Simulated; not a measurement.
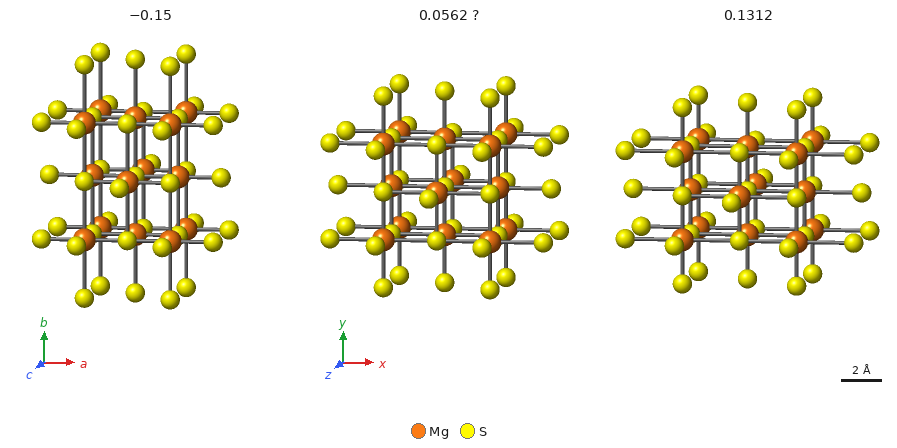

Energy scan for solid MgS (Fm-3m), in which the cell is strained along x and oppositely along y, with the atoms kept at their fractional coordinates. x, y and z are the Cartesian axes of the input. Style: ball-and-stick. Shown: the conventional cell (4 times the calculation's cell), along the c axis, with a slight tilt. Lengths and directions refer to the drawn axes.

These are results of DFT PBEsol, scalar-relativistic, plane waves, PAW, not measurements. (plane-wave cutoff 420 eV; k-point mesh 8 × 8 × 8; occupations gaussian; smearing width 0.05 eV; no spin polarisation). Energies (free energies at the smearing named) are counted from the cell as listed in its source, which wasn't relaxed.

| strain | ΔE (meV/atom) |
| --- | --- |
| −0.1500 | 344 |
| −0.0750 | 69 |
| 0.0000 | 0 |
| 0.0187 | 4 |
| 0.0375 | 16 |
| 0.0562 | ? |
| 0.0937 | 113 |
| 0.1125 | 171 |
| 0.1312 | 246 |

> One row is withheld. What is its energy?

A straight line between the two neighbours gives 48 meV/atom. A cubic through the four nearest rows (0.0187, 0.0375, 0.0937, 0.1125) gives, with Lagrange weights, (−0.2985)(4) + (0.9991)(16) + (0.4982)(113) + (−0.1988)(171) = 37 meV/atom. The calculation gives 38 meV/atom, so the cubic is 1 meV/atom too low and the straight line 10 meV/atom too high, as the curve bends upwards here.

The whole profile:

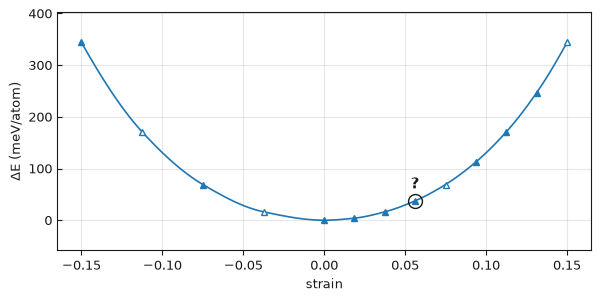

Timing: 9 of the runs behind this (PBEsol single point; inputs of 2 atoms) needed 1.6 to 3.5 s of wall time each (median 3.2 s), on one thread of Arm Neoverse N1. Launch command: `dft run input.yaml --threads 1 --pin off --max-ram 2560MiB --backend cpu --events-out ev --progress --plain --runs-dir out`. The hosts were shared, so the times are rough. The program was a development build.
